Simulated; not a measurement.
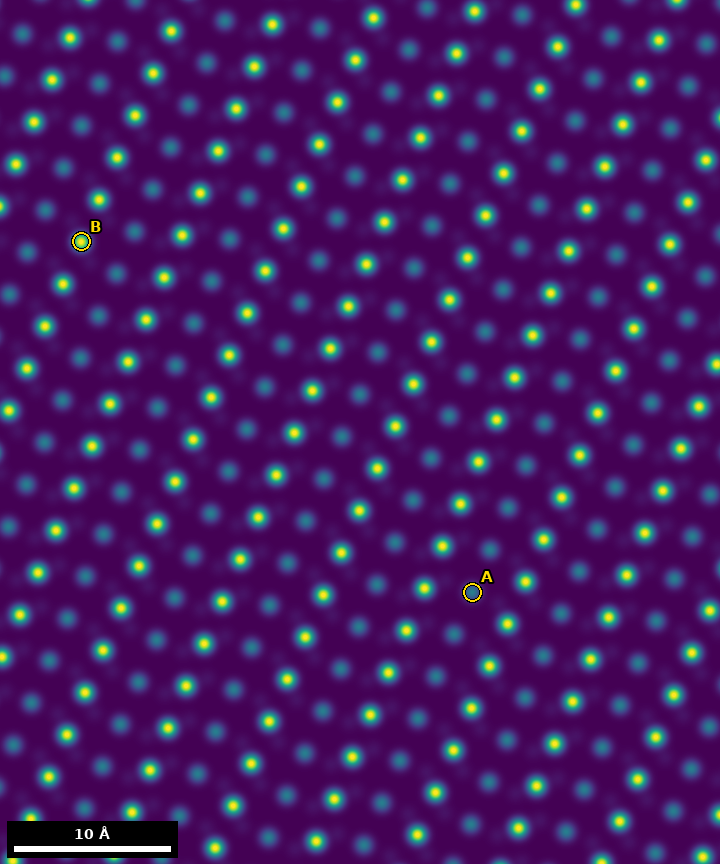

HAADF-like image of InCuO$_{2}$ (P6_3/mmc, No. 194) along [100]. Simulation: incoherent imaging, intensity Z^1.7 per atom, probe width 0.91 Å, thin sample. Structure used: the input geometry of an electronic-structure calculation (not necessarily at equilibrium).

```yaml
crystal:
  lattice:
    - [3.38310, 0.00000, 0.00000]
    - [-1.69155, 2.92985, 0.00000]
    - [0.00000, 0.00000, 11.55050]
  atoms:
    - { symbol: In, position: [0.00000, 0.00000, 0.00000] }
    - { symbol: In, position: [0.00000, 0.00000, 0.50000] }
    - { symbol: Cu, position: [0.33333, 0.66667, 0.25000] }
    - { symbol: Cu, position: [0.66667, 0.33333, 0.75000] }
    - { symbol: O, position: [0.33333, 0.66667, 0.09190] }
    - { symbol: O, position: [0.66667, 0.33333, 0.59190] }
    - { symbol: O, position: [0.33333, 0.66667, 0.40810] }
    - { symbol: O, position: [0.66667, 0.33333, 0.90810] }
```

### Assign the marked columns.

A: Cu (1 Cu per 3.38 Å along the beam; about 40 % of the brightest peak). B: In (1 In per 3.38 Å along the beam; the brightest kind). Brightness is counted from the darkest point of the image.

Time and hardware: the calculation behind this (8 atoms in its input) took 67 s of wall time on 2 threads (processor not recorded). The program was a development build.
